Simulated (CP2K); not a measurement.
**A series of single points on Bi₂Se₃**

System: Bi₂Se₃ (R-3m, 5 atoms in the cell).
Method: Kohn-Sham DFT of a periodic cell, PBE, GTH-PBE with UZH-TZVP basis, no spin polarisation (CP2K 2026.2).

The 6 runs differ only in the geometry, by an even scaling of the cell at fixed fractional positions. The structure derives from an entry of the Crystallography Open Database.

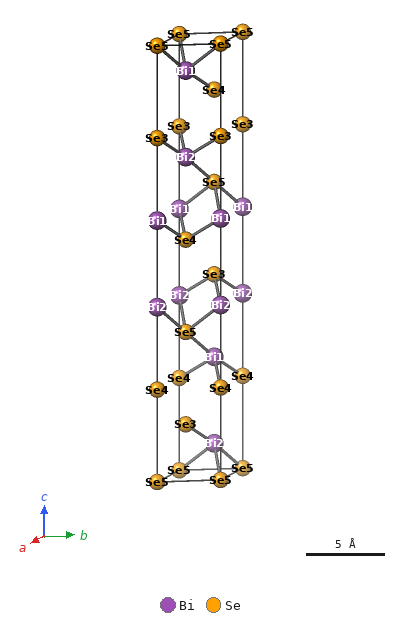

Figure 1. The structure of run 4 (ball-and-stick view of the cell 3 times as large as that of the calculation, set on its symmetry axes, seen slightly off an axis; atoms are numbered from 1 in the order of the input). An atom can appear more than once, as a periodic image.

**Input of run 4**
```
&GLOBAL
  PROJECT bi2se3_eos
  RUN_TYPE ENERGY_FORCE
  PRINT_LEVEL LOW
&END GLOBAL
&FORCE_EVAL
  METHOD QS
  STRESS_TENSOR ANALYTICAL
  &DFT
    BASIS_SET_FILE_NAME BASIS_MOLOPT_UZH
    POTENTIAL_FILE_NAME POTENTIAL_UZH
    WFN_RESTART_FILE_NAME previous-RESTART.kp
    &MGRID
      CUTOFF 450
      REL_CUTOFF 60
      NGRIDS 5
    &END MGRID
    &QS
      METHOD GPW
      EPS_DEFAULT 1.0E-10
    &END QS
    &KPOINTS
      SCHEME MONKHORST-PACK 8 8 8
      GAMMA_CENTERED T
      SYMMETRY T
      SYMMETRY_BACKEND SPGLIB
    &END KPOINTS
    &SCF
      SCF_GUESS RESTART
      EPS_SCF 1.0E-6
      MAX_SCF 100
      ADDED_MOS 16
      CHOLESKY OFF
      EPS_EIGVAL 1.0E-7
      &DIAGONALIZATION ON
        ALGORITHM STANDARD
      &END DIAGONALIZATION
      &MIXING ON
        METHOD BROYDEN_MIXING
        ALPHA 0.4
        BETA 1.5
        NBUFFER 8
      &END MIXING
      &SMEAR ON
        METHOD FERMI_DIRAC
        ELECTRONIC_TEMPERATURE 580.23
      &END SMEAR
    &END SCF
    &XC
      &XC_FUNCTIONAL
        &GGA_X_PBE
        &END GGA_X_PBE
        &GGA_C_PBE
        &END GGA_C_PBE
      &END XC_FUNCTIONAL
    &END XC
    &PRINT
      &KPOINTS ON
      &END KPOINTS
      &MULLIKEN ON
      &END MULLIKEN
      &MO ON
        ENERGIES T
        OCCUPATION_NUMBERS T
        &EACH
          QS_SCF 0
        &END EACH
        ADD_LAST NUMERIC
      &END MO
    &END PRINT
  &END DFT
  &SUBSYS
    &CELL
      A 4.1704378857 0.0000000000 0.0000000000
      B -2.0852189429 3.6117051539 0.0000000000
      C -2.0852189429 -1.2039017179 9.6085493036
      PERIODIC XYZ
    &END CELL
    &COORD
      Bi  -2.0852189429 1.2039017180 7.6637789246
      Bi  2.0852189428 1.2039017180 1.9447703790
      Se  -0.0000000001 2.4078034360 3.5061596409
      Se  -0.0000000000 0.0000000000 6.1023896627
      Se  0.0000000000 0.0000000000 0.0000000000
    &END COORD
    &KIND Bi
      BASIS_SET TZVP-MOLOPT-PBE-GTH-q5
      POTENTIAL GTH-PBE-q5
    &END KIND
    &KIND Se
      BASIS_SET TZVP-MOLOPT-PBE-GTH-q6
      POTENTIAL GTH-PBE-q6
    &END KIND
    &PRINT
      &ATOMIC_COORDINATES ON
      &END ATOMIC_COORDINATES
      &CELL ON
      &END CELL
      &SYMMETRY ON
      &END SYMMETRY
    &END PRINT
  &END SUBSYS
  &PRINT
    &FORCES ON
    &END FORCES
    &STRESS_TENSOR ON
    &END STRESS_TENSOR
  &END PRINT
&END FORCE_EVAL
```

Command:
```bash
OMP_NUM_THREADS=1 mpirun -n 2 cp2k.psmp -i bi2se3_eos.inp -o bi2se3_eos.out
```

Lattice vectors (Å) and fractional positions of run 4:
```
   4.170438    0.000000    0.000000
  -2.085219    3.611705    0.000000
  -2.085219   -1.203902    9.608549
Bi  0.198400  0.599200  0.797600
Bi  0.801600  0.400800  0.202400
Se  0.576600  0.788300  0.364900
Se  0.423400  0.211700  0.635100
Se  0.000000  0.000000  0.000000
```

Run 5 differs from it as follows:
```diff
-      A 4.1704378857 0.0000000000 0.0000000000
-      B -2.0852189429 3.6117051539 0.0000000000
-      C -2.0852189429 -1.2039017179 9.6085493036
+      A 4.1975194100 0.0000000000 0.0000000000
+      B -2.0987597050 3.6351584420 0.0000000000
+      C -2.0987597050 -1.2117194806 9.6709442292
-      Bi  -2.0852189429 1.2039017180 7.6637789246
-      Bi  2.0852189428 1.2039017180 1.9447703790
-      Se  -0.0000000001 2.4078034360 3.5061596409
-      Se  -0.0000000000 0.0000000000 6.1023896627
+      Bi  -2.0987597050 1.2117194807 7.7135451172
+      Bi  2.0987597050 1.2117194807 1.9573991120
+      Se  -0.0000000000 2.4234389614 3.5289275492
+      Se  0.0000000000 0.0000000000 6.1420166800
```

**Results, with one run withheld**

```csv
run,volume per atom (Å³),"free energy per atom, from the lowest run given (meV)",pressure (GPa),gap on the mesh (eV)
1,26.675,71.15,8.09,0.14
2,27.243,45.80,6.26,0.16
3,27.810,26.61,4.61,0.18
4,28.946,4.30,1.79,0.21
5,29.513,?,?,?
6,30.081,0.00,−0.50,0.24
```

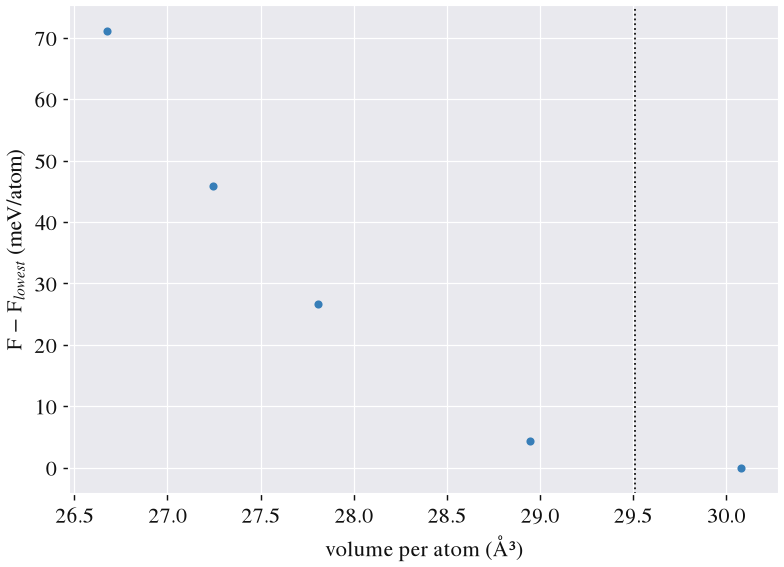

Figure 2. Free energy per atom of the runs given; the dotted line marks run 5.

Estimate the energy of run 5 from the others.

A cubic polynomial in V^(−2/3) (the Birch–Murnaghan form), fitted to the 5 runs given, misses them by at most 0.01 meV per atom. With x = V^(−2/3) − 0.10817 Å⁻², it reads F = 18.785 + 9264.5 x + 1.1274e+06 x² + 2.3966e+06 x³ (meV per atom). At run 5 it gives 0.13 meV per atom, and the run itself gives 0.13. The slope of the fit gives a pressure −dF/dV of 0.59 GPa there, and the run prints 0.59 GPa. The fit has its minimum at 29.813 Å³ per atom, where V d²F/dV² gives 56.7 GPa. Cell shape and fractional positions are held, so this is the stiffness under even scaling; the relaxed bulk modulus wasn't computed and can be far lower in a crystal of layers, chains or molecules like this one. The gap on the mesh goes, without turning, from 0.14 eV in run 1 to 0.24 eV in run 6; run 5 has 0.22 eV. These are gaps of this functional on this mesh, which can miss the band edges; they aren't the measured gap.

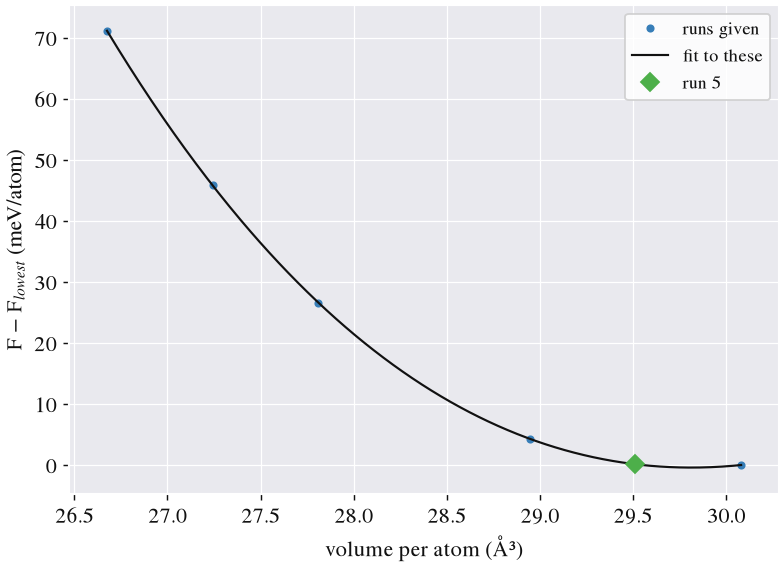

Figure 3. The fit and the withheld run.

**Some lines of the output (run 5)**
```
[...]
 CELL| Volume [angstrom^3]:                                           147.565535
 CELL_REF| Volume [angstrom^3]:                                       147.565535
                        Smear method:                                FERMI_DIRAC
  Step     Update method      Time    Convergence         Total energy    Change
  Fermi energy:                                                 0.15256281635045
  Total energy:                                               -39.32934611854535
  Total energy (extrapolated to T->0):                        -39.32934250758715
 MO| E(Fermi):            0.152563 a.u.          4.151445 eV
```

Notes: Spin–orbit coupling is left out, which matters for Bi.

Run times: 6 timed runs behind this (PBE single point; inputs of 5 atoms) took 40 to 57 s of wall time each (median 45 s), on 2 MPI ranks of AMD EPYC 7R43 (Zen 3). The hosts were shared, so the times are rough.
